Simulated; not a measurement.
**A point defect in ZrO2: densities and their changes**

Supercell: a = 8.55 Å, b = 8.55 Å, c = 9.52 Å, α = 108.05°, β = 110.78°, γ = 105.09°.

Computed with DFT PBE, scalar-relativistic, plane waves, PAW.

Core electrons are frozen (PAW), so the maps are meaningful between the atoms, not at the nuclei.

### 1. The defect

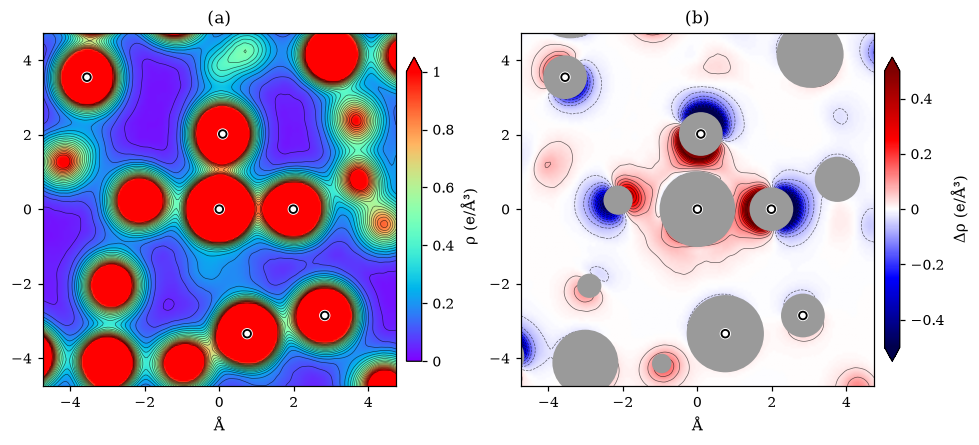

A point defect in ZrO2, in a 48-site supercell (relaxed): (a) valence pseudo-density and (b) its difference from the perfect crystal, on a plane through the defect site (centre) and two of its neighbours; periodic copies of the defect may show near the edges. Circles mark nuclei; grey discs cover the cores in (b).

Host space group P2_1/c; k mesh 2×2×2, Gaussian smearing of 0.05 eV; spin-polarised. Periodic copies of the defect are only 8.6 Å apart, so its states may overlap. The defect started at one place with small seeded moments; other sites and spin states weren't tried.

**Which defect is it: Ta on a zirconium site, a zirconium vacancy or interstitial Li?**

Ta on a zirconium site: the site holds an atom whose density differs from that of its host twins. Counted by group (filled d shells left out), the cell holds 1 valence electron more than the perfect one.

### 2. Spin

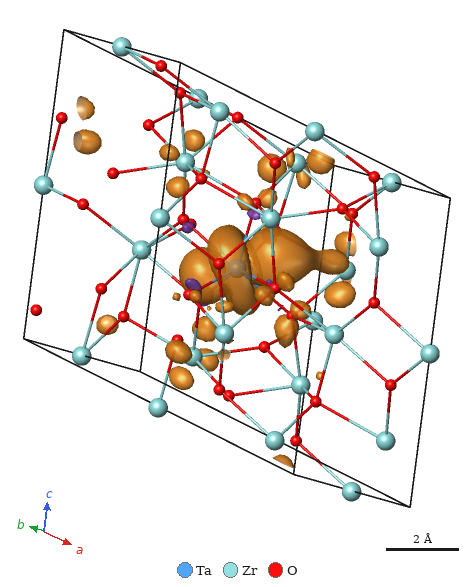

Ta on a zirconium site in ZrO2 (48-site supercell, relaxed). Spin density (up less down): orange surfaces at +0.01 and purple ones at −0.01 e/Å³, in the supercell (defect at the centre) seen slightly off an axis.

**How large is the moment, and where does it sit?**

The supercell carries 0.8 μB, not a whole number, so levels are partly filled under the smearing.
The unpaired spin is localised: about 70 % of it stands above the even share that like atoms far from the site hold, and about 60 % lies on the eight atoms within 2.3 Å of the site, out of 48. The largest shares are on the Ta atom at the site (40 %).
Shares are sums over atomic cells sized by the Bader volumes, so neighbours' cells catch the tails of the central atom's orbitals, and their own moments can be near zero or opposite.
The cell has no gap at its Fermi level, so the moment rests on partly filled levels; PBE's spreading of carriers and the small cell can cause this, and an isolated defect may keep a whole moment.

### 3. States near the Fermi level

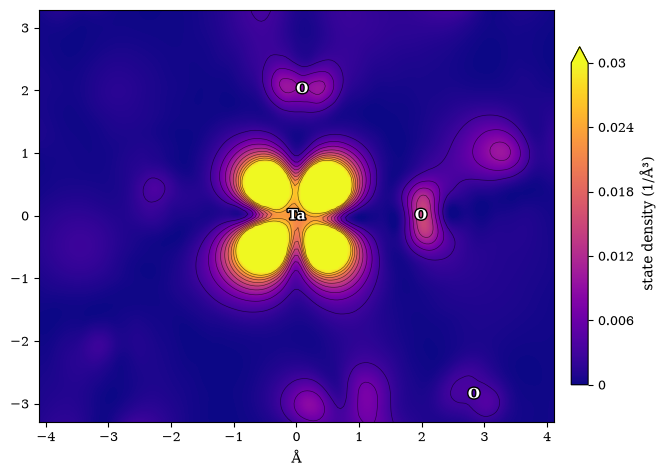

Ta on a zirconium site in ZrO2 (48-site supercell, relaxed). Density of the Kohn–Sham states between −0.25 and +0.25 eV from the Fermi level, scaled to one electron: a map on a plane through the defect site (centre) and two of its neighbours; periodic copies of the defect may show near the edges.

**Is this a localised defect state, and where does it sit?**

The summed density of these states is partly localised: about 40 % of it stands above the even share that like atoms far from the site hold, and about 40 % lies on the eight atoms within 2.3 Å of the site, out of 48. The largest shares are on the Ta atom at the site (20 %). Shares are sums over atomic cells sized by the Bader volumes. The cell has no gap at its Fermi level, and in so small a cell a shallow state also piles up near the site, so this doesn't show a bound level. Projected on a minimal set of atomic orbitals, a measure other than the cells, its character is Zr 4d (60 %), Ta 5d (25 %) and O 2p (15 %). The window holds 3.4 one-electron states a cell. The perfect supercell's gap on this k mesh is 3.7 eV (semilocal functionals narrow gaps, and a coarse mesh can miss the band edges).

### 4. Changing the charge

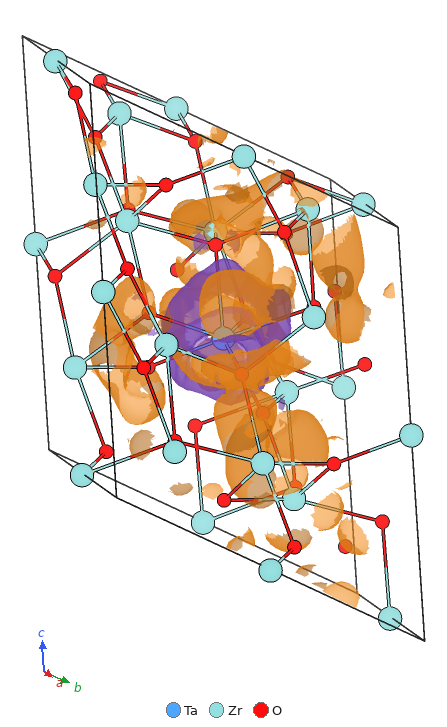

Ta on a zirconium site in ZrO2 (48-site supercell, charge +1 at the neutral defect's positions). Change of density from the neutral defect, for each electron removed, positive where density is lost: orange surfaces at +0.005 and purple ones at −0.005 1/Å³, in the supercell (defect at the centre) seen slightly off an axis (the regions close to the nuclei are left out). Cores are masked to 1.0 Å (Ta), 1.0 Å (Zr) and 0.6 Å (O).

Host space group P2_1/c; k mesh 2×2×2, Gaussian smearing of 0.05 eV; spin-polarised; the charge is compensated by a uniform background, with no correction for the cell's size. Periodic copies of the defect are only 8.6 Å apart, so its states may overlap. The defect started at one place with small seeded moments; other sites and spin states weren't tried.

**Where does the charge come from or go?**

The map is the change of the whole density, so it holds the host's screening as well as the carrier: about 20 % of it stands above the even share that like atoms far from the site hold, and about 30 % lies on the eight atoms within 2.3 Å of the site, out of 48. The largest shares are on the Ta atom at the site (10 %). Shares are sums over atomic cells sized by the Bader volumes. The moment goes from 0.8 to 0.0 μB; a value that isn't whole means levels partly filled under the smearing. The neutral cell has no gap at its Fermi level: its highest electrons sit in a partly filled band, so moments needn't be whole; PBE's narrow gaps, its spreading of carriers and the small cell can add to this.

Run times: 6.6 min (neutral defect), 27 s (perfect supercell), 5.9 min (state densities) and 5.5 min (charged defect), on 4 threads of Arm Neoverse N1 (shared host).
